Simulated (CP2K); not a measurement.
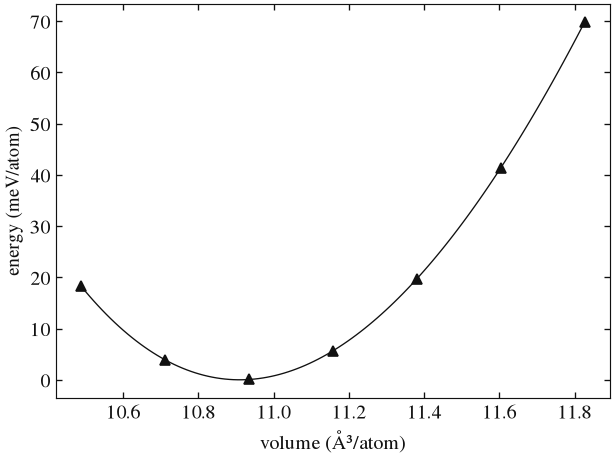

The picture above shows the energy against volume.

Calculation (CP2K 2026.2): DFT in Gaussian orbitals with a plane-wave density, no spin polarisation; energies at scaled volumes of the given cell, shape and fractions fixed, counted from the fit's minimum, third-order Birch-Murnaghan fit. Level: LDA.

For which of these solids was it computed?
A. NbC, Fm-3m (No. 225)
B. MgS, Fm-3m (No. 225)
C. MgO, Fm-3m (No. 225)

A, NbC: energy from 0.06 meV/atom to 69.81 meV/atom, V0 10.91 Å³/atom, B0 335 GPa. The others give: MgO, energy from 0.00 meV/atom to 20.86 meV/atom, V0 9.237 Å³/atom, B0 171 GPa; MgS, energy from 0.08 meV/atom to 25.16 meV/atom, V0 17.25 Å³/atom, B0 79.1 GPa.

Timing: 3 timed runs behind this (LDA equation of state; inputs of 2 atoms) needed 2.6 to 8.5 min of wall time each, on one thread of Arm Neoverse V2 or Intel Xeon 6975P-C (Granite Rapids). The hosts were shared with other jobs.
